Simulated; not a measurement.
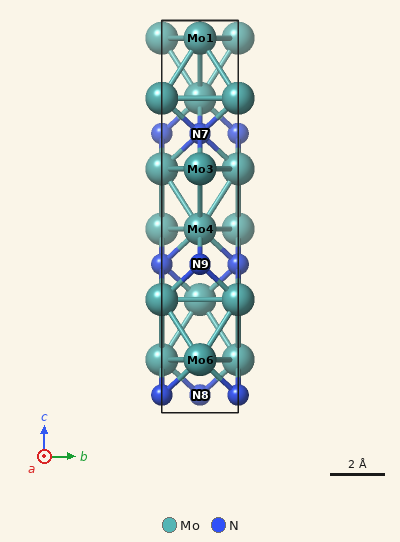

Fig. 1: The input geometry of run A (ball-and-stick view of the cell 2 times as large as that of the calculation, set on its symmetry axes, along the a axis; atoms are numbered from 1 in the order of the input). An atom can appear more than once, as a periodic image.

## Two runs on Mo$_{2}$N

System: Mo$_{2}$N (Cm, 9 atoms in the cell).
Method of run A: DFT PBEsol, scalar-relativistic, plane waves, PAW, no spin polarisation.

The structure derives from a Materials Project entry. Text and figures count atoms from 1; the logs count them from 0 in places.

**The input, run A**
```yaml
crystal:
  lattice:
    - [-1.4370541393, -2.4890507825, 0.0]
    - [1.4370541393, -2.4890507825, 0.0]
    - [0.0, -0.8298495309, 14.7753819807]
  atoms:
    - { symbol: Mo, position: [0.8408088728, 0.8408088728, 0.9549557722] }
    - { symbol: Mo, position: [0.2852755394, 0.2852755394, 0.2882891055] }
    - { symbol: Mo, position: [0.5630422061, 0.5630422061, 0.6216224389] }
    - { symbol: Mo, position: [0.9219103472, 0.9219103472, 0.4684442278] }
    - { symbol: Mo, position: [0.1996770139, 0.1996770139, 0.8017775611] }
    - { symbol: Mo, position: [0.6441436806, 0.6441436806, 0.1351108945] }
    - { symbol: "N", position: [0.88135961, 0.88135961, 0.7117] }
    - { symbol: "N", position: [0.3258262767, 0.3258262767, 0.0450333333] }
    - { symbol: "N", position: [0.6035929433, 0.6035929433, 0.3783666667] }
basis:
  ecutwfc: 420
kpoints:
  mp_grid: { grid: [19, 19, 4] }
hamiltonian:
  xc: pbesol
scf:
  occupations: { method: gaussian, width: 0.15 }
output:
  forces: true
  stress: true
  eigenvalues: true
```

Launched with:
```bash
dft run input.yaml --threads 2 --pin off --max-ram 5120MiB --backend cpu --events-out ev --progress --plain --runs-dir out
```

Hardware: 2 threads of Intel Xeon (Granite Rapids), 32 GiB of memory available, shared host.

**Output, shortened to warnings, some set-up lines, iterations and results (run A)**
```
Basis set: ecut = 420 eV, 2065 PW (Γ), exchange–correlation on 40×40×200 points (8 copies of the dense FFT grid, shifted against one another)
Symmetry: 2 space group operations
k-points: 390 of 1444 (time reversal used)
Initial density: superposition of atomic densities (neutral atoms: chi_scale 0, normalization atom), corrected by the library's trained network
[...]
SCF iter   1: F=—  HF=-30522.944935 eV  |F-HF|=—  |Δ(HF+E_count)|=         —  Δρ=2.26e-2  dr2=6.05e-1  ethr=1.77e-3  ⟨swp⟩=4.8  Hψ=79933  notcnv=0
SCF iter   2: F=—  HF=-30522.850961 eV  |F-HF|=—  |Δ(HF+E_count)|=   9.40e-2  Δρ=8.60e-3  dr2=1.00e-1  ethr=6.11e-4  ⟨swp⟩=1.2  Hψ=27083  notcnv=0  defer=1
SCF iter   3: F=—  HF=-30522.835189 eV  |F-HF|=—  |Δ(HF+E_count)|=   1.58e-2  Δρ=2.10e-3  dr2=7.65e-3  ethr=1.01e-4  ⟨swp⟩=2.0  Hψ=30117  notcnv=0  defer=1
SCF iter   4: F=—  HF=-30522.833849 eV  |F-HF|=—  |Δ(HF+E_count)|=   1.34e-3  Δρ=3.92e-4  dr2=2.44e-4  ethr=7.72e-6  ⟨swp⟩=2.0  Hψ=30403  notcnv=0  defer=1
SCF iter   5: F=—  HF=-30522.833806 eV  |F-HF|=—  |Δ(HF+E_count)|=   4.37e-5  Δρ=1.08e-4  dr2=2.43e-5  ethr=2.47e-7  ⟨swp⟩=2.0  Hψ=31469  notcnv=0  defer=1
SCF iter   6: F=—  HF=-30522.833801 eV  |F-HF|=—  |Δ(HF+E_count)|=   4.41e-6  Δρ=2.71e-5  dr2=1.98e-6  ethr=2.45e-8  ⟨swp⟩=2.0  Hψ=31902  notcnv=0  defer=160
SCF iter   7: F=—  HF=-30522.833801 eV  |F-HF|=—  |Δ(HF+E_count)|=   1.50e-7  Δρ=6.40e-6  dr2=1.43e-7  ethr=2.00e-9  ⟨swp⟩=2.2  Hψ=28934  notcnv=0  defer=178
SCF iter   8: F=-30522.833801 eV  HF=-30522.833801 eV  |F-HF|=7.73e-9  |Δ(HF+E_count)|=   1.09e-8  Δρ=1.37e-6  dr2=8.54e-9  ethr=1.01e-10  ⟨swp⟩=9.3  Hψ=80575  notcnv=0
SCF 1 converged in 8 iterations: F = -30522.833801 eV  dr2 = 8.54e-9
SCF converged after 8 iterations
Free energy (F): -30522.833801 eV
Harris-Foulkes:  -30522.833801 eV  (|F-HF|=7.73e-9)
Internal energy: -30522.762344 eV  (E = F + TS)
E sigma→0 (E₀):  -30522.798072 eV
Entropy (-TS):   -0.071457 eV (-7.940 meV/atom)
Fermi energy:    21.044863 eV
--- Per-component energies (eV) ---
  E_band       = -194.091583
  E_kinetic    = 3051.991084
  E_local      = -4971.918087  (includes V_loc(G=0)·N_el)
  E_nonlocal   = 1004.049844
  E_hartree    = 1627.408804
  E_xc         = -1277.713649
  E_vxc        = -1605.319890  (∫ρ·V_xc dr)
  E_paw        = -19230.111654  (= ΣΔE_a)
  E_vpaw       = -927.712370  (= ΣTr[D̂ρ^β])
  E_aug_tail   = 0.000487  (compensation charges beyond the density's cutoff)
  E_ewald      = -10727.809265
  E_core_change = 1.340092  (= ΣΔE_core)
  E_smearing   = -0.071457  (= −TS)
  E_closure    = -0.000000  (closes the sum)
  Σ components = -30522.833801   (vs F -30522.833801, Δ=0.00e0)
--- Forces (eV/Å), atoms counted from 1 ---
  atom   1  Mo     0.00000000    -0.73032260    -2.59277116
  atom   2  Mo     0.00000000     0.03311286     0.02490712
  atom   3  Mo     0.00000000    -0.04433286     0.11478655
  atom   4  Mo     0.00000000    -0.02660747    -0.04922582
  atom   5  Mo     0.00000000     0.15931277    -0.09549557
  atom   6  Mo     0.00000000     0.12408869     0.06111497
  atom   7  N      0.00000000     0.04934474    -0.12343367
  atom   8  N      0.00000000     0.40875128     2.62342887
  atom   9  N      0.00000000     0.02665589     0.03670038
  max |Σ_I F_I| component: 1.17e-5 eV/Å
--- Stress (GPa, compression-positive) ---
        5.349195       0.000000       0.000000
        0.000000       1.490647       1.022090
        0.000000       1.022090       6.155063
  P = ⅓ Tr σ = 4.3316 GPa (43.316 kbar)
```

For run B the input was changed thus:
```diff
-    - [0.0, -0.8298495309, 14.7753819807]
+    - [0.0, -1.2445253912, 14.7753819807]
-    - { symbol: Mo, position: [0.8408088728, 0.8408088728, 0.9549557722] }
-    - { symbol: Mo, position: [0.2852755394, 0.2852755394, 0.2882891055] }
-    - { symbol: Mo, position: [0.5630422061, 0.5630422061, 0.6216224389] }
-    - { symbol: Mo, position: [0.9219103472, 0.9219103472, 0.4684442278] }
-    - { symbol: Mo, position: [0.1996770139, 0.1996770139, 0.8017775611] }
-    - { symbol: Mo, position: [0.6441436806, 0.6441436806, 0.1351108945] }
-    - { symbol: "N", position: [0.88135961, 0.88135961, 0.7117] }
-    - { symbol: "N", position: [0.3258262767, 0.3258262767, 0.0450333333] }
-    - { symbol: "N", position: [0.6035929433, 0.6035929433, 0.3783666667] }
+    - { symbol: Mo, position: [0.761261057, 0.761261057, 0.9549557722] }
+    - { symbol: Mo, position: [0.261261057, 0.261261057, 0.2882891055] }
+    - { symbol: Mo, position: [0.5112610569, 0.5112610569, 0.6216224389] }
+    - { symbol: Mo, position: [0.882888943, 0.882888943, 0.4684442278] }
+    - { symbol: Mo, position: [0.132888943, 0.132888943, 0.8017775611] }
+    - { symbol: Mo, position: [0.632888943, 0.632888943, 0.1351108945] }
+    - { symbol: "N", position: [0.822075, 0.822075, 0.7117] }
+    - { symbol: "N", position: [0.322075, 0.322075, 0.0450333333] }
+    - { symbol: "N", position: [0.572075, 0.572075, 0.3783666667] }
```

How does run B compare with run A?

With the same functional and potentials, run B lies 24.2 meV per atom lower. The pressure goes from 4.33 to 3.59 GPa. The largest force goes from 2.694 to 2.433 eV/Å. The number of SCF iterations is the same. The plane waves at Γ go from 2065 to 2073.

**Output, shortened to warnings, some set-up lines, iterations and results (run B)**
```
Basis set: ecut = 420 eV, 2073 PW (Γ), exchange–correlation on 40×40×200 points (8 copies of the dense FFT grid, shifted against one another)
Symmetry: 2 space group operations
k-points: 390 of 1444 (time reversal used)
Initial density: superposition of atomic densities (neutral atoms: chi_scale 0, normalization atom), corrected by the library's trained network
[...]
SCF iter   1: F=—  HF=-30523.148526 eV  |F-HF|=—  |Δ(HF+E_count)|=         —  Δρ=2.12e-2  dr2=5.76e-1  ethr=1.77e-3  ⟨swp⟩=4.8  Hψ=79896  notcnv=0
SCF iter   2: F=—  HF=-30523.065829 eV  |F-HF|=—  |Δ(HF+E_count)|=   8.27e-2  Δρ=8.06e-3  dr2=9.82e-2  ethr=5.81e-4  ⟨swp⟩=1.0  Hψ=26960  notcnv=0  defer=3
SCF iter   3: F=—  HF=-30523.052662 eV  |F-HF|=—  |Δ(HF+E_count)|=   1.32e-2  Δρ=1.98e-3  dr2=6.58e-3  ethr=9.92e-5  ⟨swp⟩=2.0  Hψ=29850  notcnv=0  defer=3
SCF iter   4: F=—  HF=-30523.051716 eV  |F-HF|=—  |Δ(HF+E_count)|=   9.45e-4  Δρ=3.44e-4  dr2=2.12e-4  ethr=6.64e-6  ⟨swp⟩=2.0  Hψ=28640  notcnv=0  defer=3
SCF iter   5: F=—  HF=-30523.051681 eV  |F-HF|=—  |Δ(HF+E_count)|=   3.52e-5  Δρ=1.07e-4  dr2=2.60e-5  ethr=2.14e-7  ⟨swp⟩=2.0  Hψ=31231  notcnv=0  defer=3
SCF iter   6: F=—  HF=-30523.051685 eV  |F-HF|=—  |Δ(HF+E_count)|=   3.54e-6  Δρ=2.65e-5  dr2=1.55e-6  ethr=2.63e-8  ⟨swp⟩=2.0  Hψ=31170  notcnv=0  defer=90
SCF iter   7: F=—  HF=-30523.051684 eV  |F-HF|=—  |Δ(HF+E_count)|=   1.63e-7  Δρ=6.35e-6  dr2=1.22e-7  ethr=1.57e-9  ⟨swp⟩=2.0  Hψ=30235  notcnv=0  defer=99
SCF iter   8: F=-30523.051684 eV  HF=-30523.051684 eV  |F-HF|=6.52e-9  |Δ(HF+E_count)|=   1.30e-8  Δρ=1.29e-6  dr2=7.30e-9  ethr=1.01e-10  ⟨swp⟩=9.2  Hψ=80591  notcnv=0
SCF 1 converged in 8 iterations: F = -30523.051684 eV  dr2 = 7.30e-9
SCF converged after 8 iterations
Free energy (F): -30523.051684 eV
Harris-Foulkes:  -30523.051684 eV  (|F-HF|=6.52e-9)
Internal energy: -30522.974737 eV  (E = F + TS)
E sigma→0 (E₀):  -30523.013211 eV
Entropy (-TS):   -0.076947 eV (-8.550 meV/atom)
Fermi energy:    20.994116 eV
--- Per-component energies (eV) ---
  E_band       = -195.274799
  E_kinetic    = 3050.743690
  E_local      = -4968.897466  (includes V_loc(G=0)·N_el)
  E_nonlocal   = 1003.279865
  E_hartree    = 1626.014089
  E_xc         = -1277.572614
  E_vxc        = -1605.133272  (∫ρ·V_xc dr)
  E_paw        = -19229.804441  (= ΣΔE_a)
  E_vpaw       = -927.296231  (= ΣTr[D̂ρ^β])
  E_aug_tail   = 0.000514  (compensation charges beyond the density's cutoff)
  E_ewald      = -10728.078465
  E_core_change = 1.340092  (= ΣΔE_core)
  E_smearing   = -0.076947  (= −TS)
  E_closure    = -0.000000  (closes the sum)
  Σ components = -30523.051684   (vs F -30523.051684, Δ=0.00e0)
--- Forces (eV/Å), atoms counted from 1 ---
  atom   1  Mo     0.00000000     0.99765774    -2.21878316
  atom   2  Mo     0.00000000    -0.11061256    -0.00334441
  atom   3  Mo     0.00000000    -0.04612769     0.08043589
  atom   4  Mo     0.00000000    -0.00890339    -0.03982694
  atom   5  Mo     0.00000000     0.33050560    -0.44375653
  atom   6  Mo     0.00000000    -0.26733239     0.98216944
  atom   7  N      0.00000000     0.05576185    -0.08598961
  atom   8  N      0.00000000    -0.97613586     1.65196608
  atom   9  N      0.00000000     0.02518632     0.07713998
  max |Σ_I F_I| component: 1.07e-5 eV/Å
--- Stress (GPa, compression-positive) ---
        2.557513       0.000000       0.000000
        0.000000      -0.978844      -4.414674
        0.000000      -4.414674       9.188971
  P = ⅓ Tr σ = 3.5892 GPa (35.892 kbar)
```

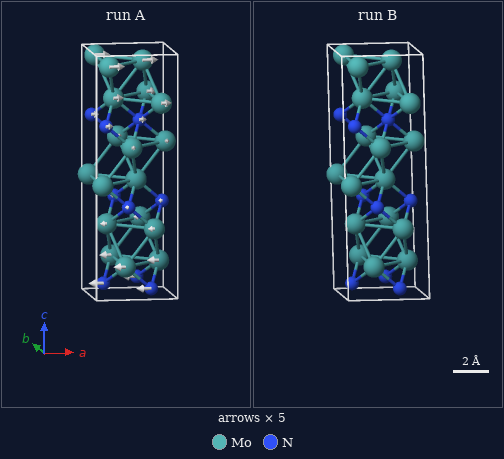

Fig. 2: The two input geometries at one scale (ball-and-stick view of the cell 2 times as large as that of the calculation, set on its symmetry axes, seen slightly off an axis). The white arrows on the first give the shifts of the atoms relative to the cell, with their mean removed, magnified 5 times. The largest move relative to the cell is that of a Mo atom, 0.19 Å. Largest moves by element: Mo 0.19 Å, N 0.18 Å. (The mean shift of all atoms is removed.) The drawn cell changes at constant volume: a stays at 4.978 Å, b stays at 2.874 Å, c 14.799 → 14.828 Å (+0.2 %), β 93.2° → 94.8°. Among the contacts that change: Mo–N 2.822 → 2.464 Å, Mo–Mo 2.788 → 2.694 Å, Mo–N 1.959 → 2.002 Å.

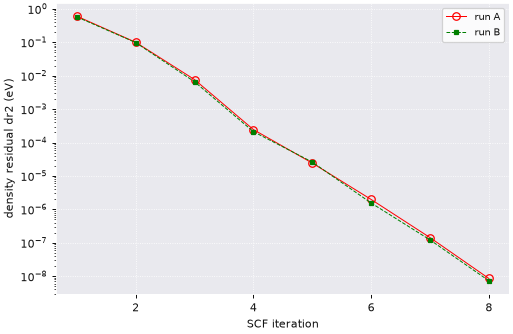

Fig. 3: Convergence of the two runs: density residual dr2 against the SCF iteration. Run A takes 8 iterations in all, and run B takes 8.

**The two runs side by side**

| quantity | run A | run B |
| --- | --- | --- |
| outcome | converged | converged |
| free energy per atom (eV) | −3391.4260 | −3391.4502 |
| energy per atom, smearing taken to zero (eV) | −3391.4220 | −3391.4459 |
| gap on the mesh (eV) | 0.00 | 0.00 |
| pressure (GPa) | 4.33 | 3.59 |
| largest force (eV/Å) | 2.694 | 2.433 |
| SCF iterations | 8 | 8 |
| irreducible k-points | 390 | 390 |
| plane waves at Γ | 2065 | 2073 |
| wall time (shared host) | 49 s | 48 s |

For both runs: The cell holds an odd number of electrons but the run has no spin polarisation.
